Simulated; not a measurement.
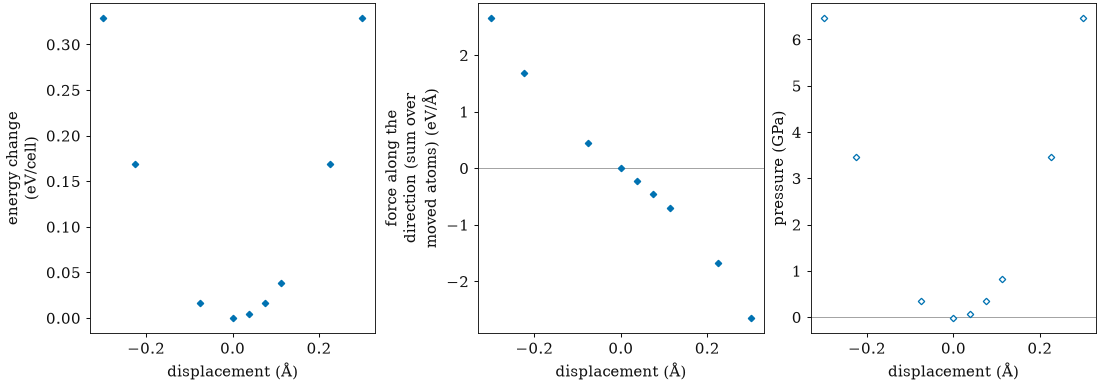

The figure shows the energy change, force along the direction (sum over moved atoms) and pressure against displacement for CdF₂, space group Fm-3m (No. 225).

The given structure:
```yaml
crystal:
  lattice:
    - [0.00000, 2.64883, 2.64883]
    - [2.64883, 0.00000, 2.64883]
    - [2.64883, 2.64883, 0.00000]
  atoms:
    - { symbol: Cd, position: [0.00000, 0.00000, 0.00000] }
    - { symbol: F, position: [0.25000, 0.25000, 0.25000] }
    - { symbol: F, position: [0.75000, 0.75000, 0.75000] }
```

Method: all atoms of one element of a crystal moved along a line, all else fixed, by plane-wave density functional theory with PAW datasets, free energies less that of the undisturbed cell, pressure positive in compression; scalar-relativistic. Level: LDA, no spin polarisation.

```csv
setting,value
wave cutoff,420 eV
k mesh,8×8×8
occupations,Gaussian
smearing width,0.05 eV
k shift,"(0, 0, 0) (mesh steps)"
start,relaxed
moved element,Cd
direction,"(0.5774, 0.5774, 0.5774) (Cartesian unit vector)"
```

The points at displacement −0.225, −0.075, 0.15 and 0.3 follow from computed ones by symmetry.

The points at displacement −0.1500 Å, 0.1500 Å, 0.1875 Å and 0.2625 Å are left out of the plot. What values does the calculation give there?

| displacement (Å) | energy change (eV/cell) | force along the direction (sum over moved atoms) (eV/Å) | pressure (GPa) |
| --- | --- | --- | --- |
| −0.1500 | 0.0698 | 0.98 | 1.483 |
| 0.1500 | 0.0698 | −0.98 | 1.483 |
| 0.1875 | 0.1126 | −1.30 | 2.362 |
| 0.2625 | 0.2394 | −2.12 | 4.826 |

Cost: 9 of the runs behind this (LDA single point; inputs of 3 atoms) took 1.4 to 5.6 s of wall time each (median 5.5 s), on one thread (processor not recorded). The program was a development build.
